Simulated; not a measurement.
SrNi₂As₂: several calculations on one system

**1. Relaxation**

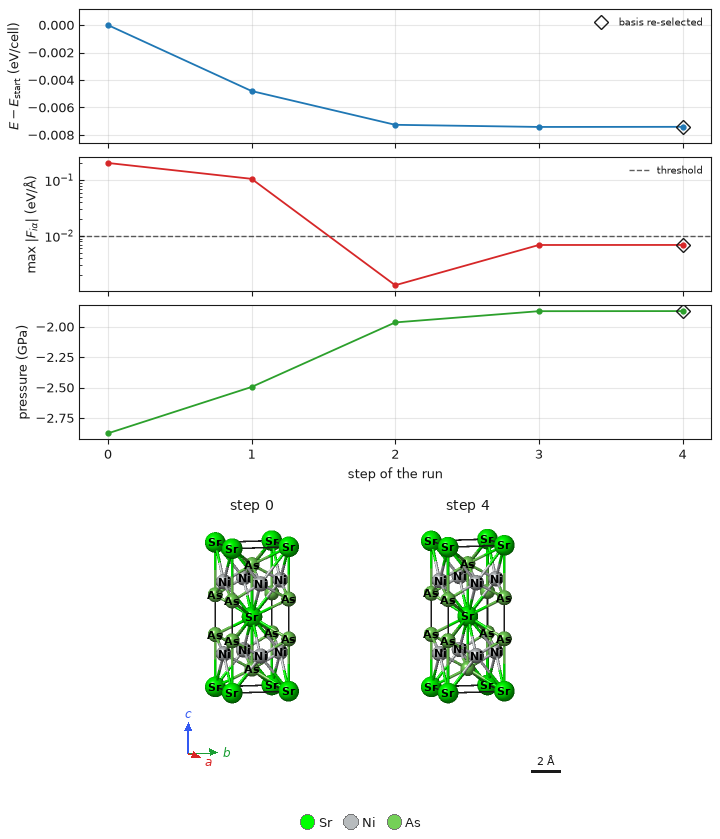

First and last geometry of a relaxation of crystalline SrNi2As2 (set up in I4/mmm), with the history of the run. A ball-and-stick model of the conventional cell (2 times the calculation's cell), seen slightly off an axis. Lengths and directions refer to the drawn axes.

Case: volume × 1.03, shape and atoms relaxed.

Level of theory: DFT PBEsol, scalar-relativistic, plane waves, PAW.

Input
```yaml
crystal:
  lattice:
    - [-2.0762014881, 2.0762014881, 5.1152313227]
    - [2.0762014881, -2.0762014881, 5.1152313227]
    - [2.0762014881, 2.0762014881, -5.1152313227]
  atoms:
    - { symbol: Sr, position: [0.0, 0.0, 0.0] }
    - { symbol: Ni, position: [0.75, 0.25, 0.5] }
    - { symbol: Ni, position: [0.25, 0.75, 0.5] }
    - { symbol: As, position: [0.6379843254, 0.6379843254, 0.0] }
    - { symbol: As, position: [0.3620156746, 0.3620156746, 0.0] }
basis:
  ecutwfc: 420
kpoints:
  mp_grid: { grid: [12, 12, 12] }
hamiltonian:
  xc: pbesol
scf:
  occupations: { method: gaussian, width: 0.1 }
output:
  forces: true
  stress: true
  eigenvalues: true
  write_density: true
  write_potential: true
  elf: true
  volumetric_format: npy
relax:
  adjacent_minimum: "off"
  f_tol: 0.01
  max_steps: 30
  cell: { stress_tol: 0.1, fix: [volume] }
```

Run as
```bash
dft run input.yaml --threads 2 --pin off --max-ram 5120MiB --backend cpu --events-out ev --progress --plain --runs-dir out
```

**Read the history and describe the run.**

It converged. The largest moves relative to the cell, 0.028 Å, are those of As4 and As5. As5 goes along −c. Sr and Ni stay in place. The drawn cell changes at constant volume: a = b 4.152 → 4.131 Å (−0.5 %), c 10.230 → 10.338 Å (+1.1 %). Near-neighbour distances that change, for instance: Ni2–As4 2.371 → 2.354 Å, Sr1–Ni2 3.294 → 3.308 Å, Sr1–As4 3.704 → 3.714 Å, Sr1–As4 (another image) 3.258 → 3.263 Å. The space group stays I4/mmm (No. 139). The energy falls by 7.4 meV per cell of the calculation in 3 accepted moves (4 points after the start). Largest force component: 0.2 eV/Å at the start, 0.0069 eV/Å at the end. The pressure goes from −2.88 to −1.87 GPa. At 1 point the geometry stayed and the basis and grid were re-selected for the new cell (energy shift of less than 0.05 meV per cell of the calculation at most each time).

Limits of the set-up: an element that often carries a moment was run without spin polarisation.

**2. Relaxation**

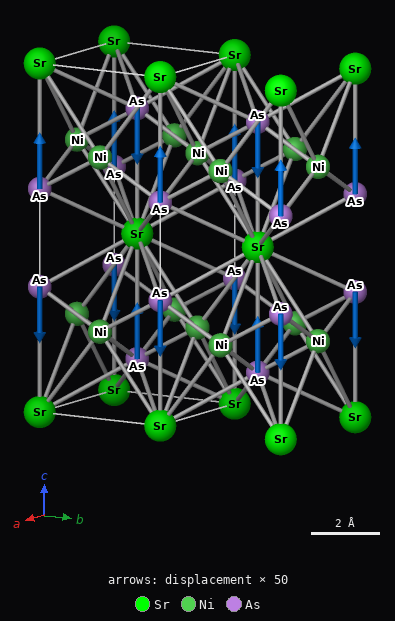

A relaxation of a crystal of SrNi$_{2}$As$_{2}$ (set up in I4/mmm). The starting structure is drawn; blue arrows show the displacements (the part carried along by the change of the cell is left out), magnified 50 times.

Style: ball-and-stick. Shown: the conventional cell (2 times the calculation's cell), repeated 1 × 2 × 1 with one cell outlined, from a free direction. Lengths and directions refer to the drawn axes.

Case: volume × 1.06, shape and atoms relaxed.

These are results of DFT PBEsol, scalar-relativistic, plane waves, PAW, not measurements. Settings: plane-wave cutoff 420 eV; k-point mesh 12 × 12 × 12; occupations gaussian; smearing width 0.1 eV; no spin polarisation; cell relaxed at fixed volume; force threshold 0.01 eV/Å; at most 30 steps.

Q: Describe the change and its energy.

A: The largest moves relative to the cell, 0.034 Å, are those of As atoms. Sr and Ni stay in place. The drawn cell changes at constant volume: a = b 4.170 → 4.116 Å (−1.3 %), c 10.437 → 10.713 Å (+2.6 %). Among the contacts that change: As–Sr 3.750 → 3.815 Å, Ni–Sr 3.340 → 3.378 Å, As–Ni 2.377 → 2.351 Å. The space group stays I4/mmm (No. 139). The energy falls by 3.2 meV per atom in 5 accepted moves (6 points after the start). The largest force component goes from 0.2 to under 0.0001 eV/Å. The pressure goes from −4.40 to −2.83 GPa. The SCF was repeated once at an unchanged geometry on a basis and grid sized afresh for the cell, which shifted the energy by less than 0.05 meV per atom at most. Cost: 2.2 min on 2 threads of Intel(R) Xeon(R) 6975P-C (Granite Rapids), on a shared host, peak memory 0.82 GiB.

Limits of the set-up: an element that often carries a moment was run without spin polarisation.

**3. A change**

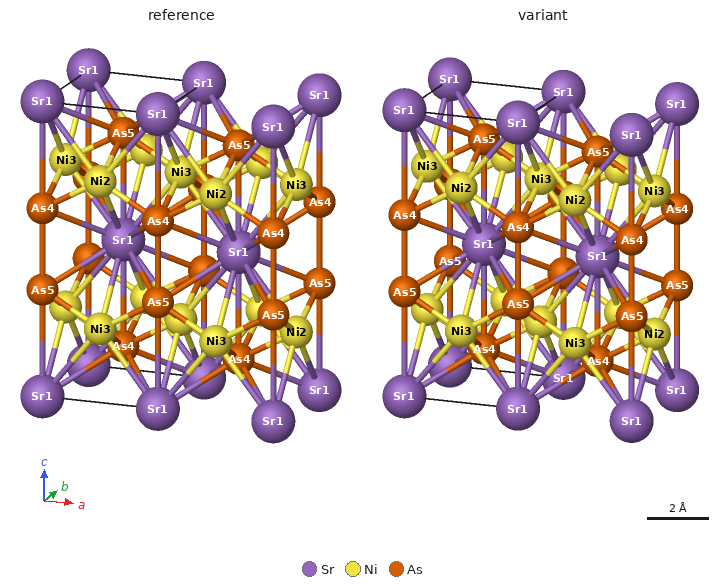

Left: solid SrNi₂As₂ (set up in I4/mmm). Right: the same structure after one change, at the same scale. The picture is a ball-and-stick view of the conventional cell (2 times the calculation's cell), repeated 2 × 1 × 1 with one cell outlined, seen slightly off an axis. Lengths and directions refer to the drawn axes.

Level of theory: DFT PBEsol, scalar-relativistic, plane waves, PAW. Settings: plane-wave cutoff 420 eV; k-point mesh 12 × 12 × 12; occupations gaussian; smearing width 0.1 eV; no spin polarisation.

Question: What distinguishes the right structure from the left one?

Answer: The volume is changed by −6.0 %. The cell's shape and the atoms are relaxed at that volume.

Question: How do the computed properties respond?

Answer: The drawn cell changes as follows: a = b 4.112 → 4.047 Å (−1.6 %), c 10.130 → 9.831 Å (−3.0 %); the volume changes by −6.0 %. The largest moves relative to the cell, 0.040 Å, are those of As4 and As5. As4 goes along −c. Sr and Ni stay in place. Near-neighbour distances before and after: As–As 2.796 → 2.633 Å, Ni–Sr 3.262 → 3.183 Å, As–Sr 3.226 → 3.150 Å, As–Sr 3.667 → 3.599 Å. The space group stays I4/mmm (No. 139). The energy rises by 17.6 meV per atom. The pressure goes from 0.0 to 6.0 GPa.

Limits of the set-up: an element that often carries a moment was run without spin polarisation.
